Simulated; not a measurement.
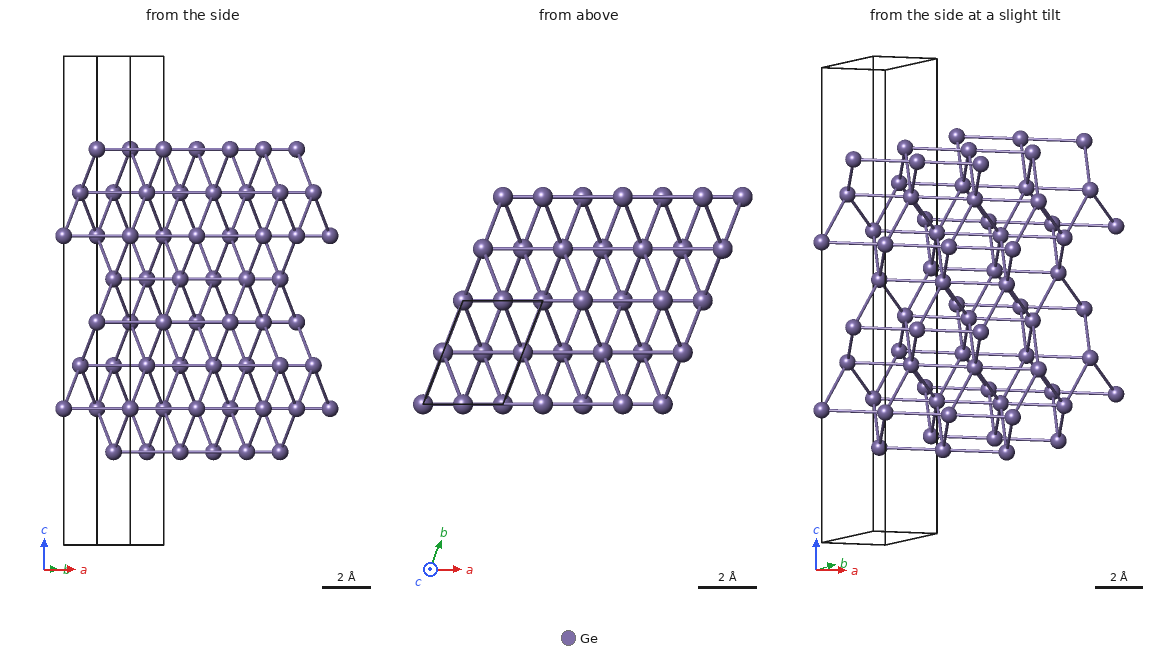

A ball-and-stick picture of a periodic slab, seen from the side, from above and from the side at a slight tilt. The surface normal points up in side views; the box is the simulation cell. 3×2 cells are drawn in the plane, with atoms at the edges repeated.

The cell holds 8 Ge.

Question: Estimate the thickness.

Answer: About 13 Å from the lowest to the highest atom, with about 8 Å of vacuum to the next image.

Question: Go down through the slab and list the planes.

Answer: Eight planes: Ge / Ge / Ge / Ge / Ge / Ge / Ge / Ge.

It goes back to a structure listed in the Materials Project. The crystal was then opened or pressed together across a cut. The program was used for an electronic-structure calculation on it.

Run time: the PBEsol single point behind this (8 atoms in its input) took 80 s (wall time) on 2 threads of AMD EPYC 9R45 (Zen 5), with a peak memory of 4 GiB. The host was shared, so the time is rough. The program was a development build.
